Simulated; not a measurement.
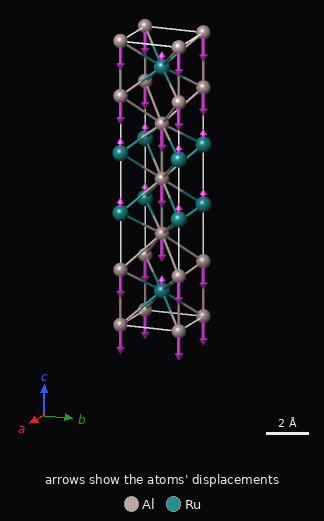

One vibrational mode of solid Al$_{3}$Ru$_{2}$ at the zone centre. Displacements are drawn as pink arrows; their common scale and sign are arbitrary. Style: ball-and-stick. Shown: the conventional cell (2 times the calculation's cell), slightly off an axis. Lengths and directions refer to the drawn axes.

Computed with DFT LDA, scalar-relativistic, plane waves, PAW. (plane-wave cutoff 420 eV; k-point mesh 16 × 16 × 16; occupations fermi dirac; smearing width 0.15 eV; no spin polarisation)

The frequencies depend somewhat on the k-mesh and the smearing.

**What mode is this, and where does it lie in the spectrum?**

This is the A₂u mode at 269 cm⁻¹, optical level 4 of 8, counted from below, infrared-active by symmetry. The Al (2a) and Al (4e) sublattices move against the Ru sublattice, along c; the kinetic energy is shared as Al 71 %, Ru 29 %. In this calculation the crystal has no gap, so free carriers would screen its infrared response.
